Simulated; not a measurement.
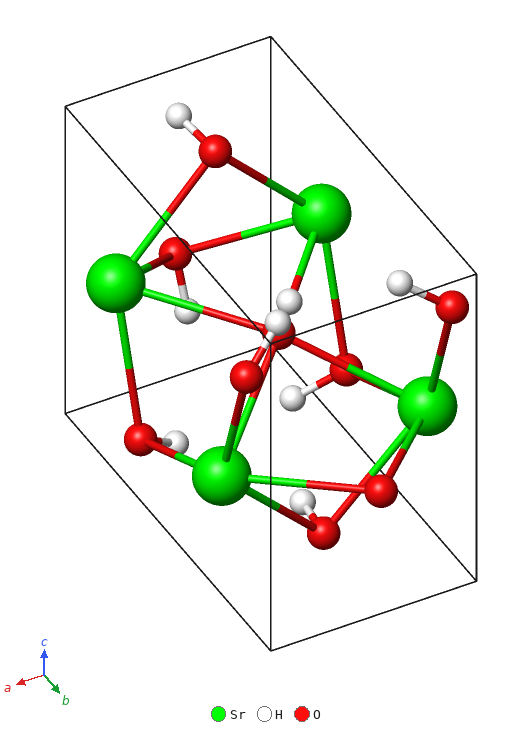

Crystal structure, ball-and-stick style, seen along [111]. The frame is the conventional unit cell; atoms at its boundary are shown with their periodic copies.

Cell dimensions are a = 3.695 Å, b = 6.844 Å, c = 6.210 Å, α = 90.00°, β = 90.18°, γ = 90.00°.

The composition is SrH₄O₃.

**What is H bonded to?**

One O at about 1.0 Å.

**Describe the bonded network.**

The contacts within bonding distance build SrH4O3 layers parallel to (001).

Provenance: a structure listed in the Materials Project. Earlier steps of the study may have refined or changed the cell and positions. The program was used for an electronic-structure calculation on it.

Run time: the run behind this (16 atoms in its input) took 98 s (wall time) on one thread of Arm Neoverse V2. The host was shared, and the program was a development build.
